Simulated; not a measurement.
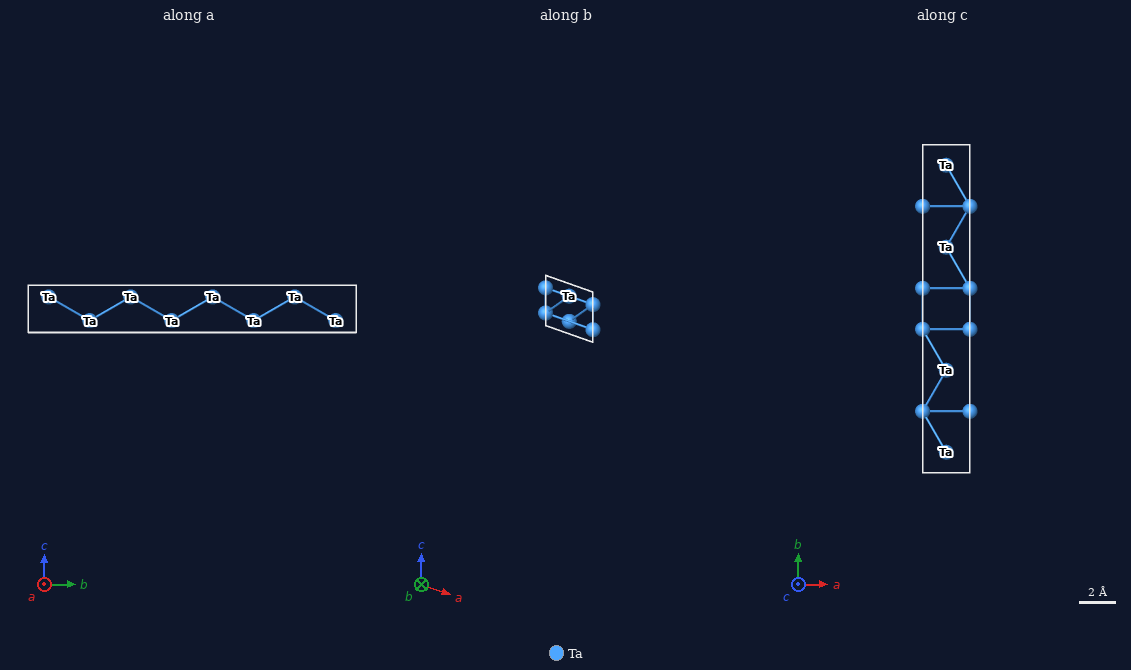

Ball-and-stick drawing of the structure, looking along the a axis, along the b axis and along the c axis. The wireframe shows the conventional unit cell.

The lattice constants are a = 2.862 Å, b = 18.693 Å, c = 2.862 Å, α = 90.00°, β = 109.47°, γ = 90.00°.

Question: How many atoms does the cell contain?

Answer: 8 (tantalum), counting shared atoms by their share.

Question: What are the crystal system and the lattice centring?

Answer: Base-centred monoclinic.

Question: What kind of network do the bonds form?

Answer: The bonds build a three-dimensional framework.

Origin of the cell: a structure as deposited in the Crystallography Open Database. The cell was then strained or its atoms displaced on purpose. It went into a calculation with the program.

At this level of theory the cell isn't at rest (force components up to 0.6 eV/Å), so its distances can differ from those at equilibrium, the more so the softer the solid.

A run of the r2SCAN single point behind this (4 atoms in its input) took 72 s (wall time) on 2 threads of AMD EPYC 9R45 (Zen 5), with a peak memory of 3.2 GiB. The host was shared, and the program was a development build.
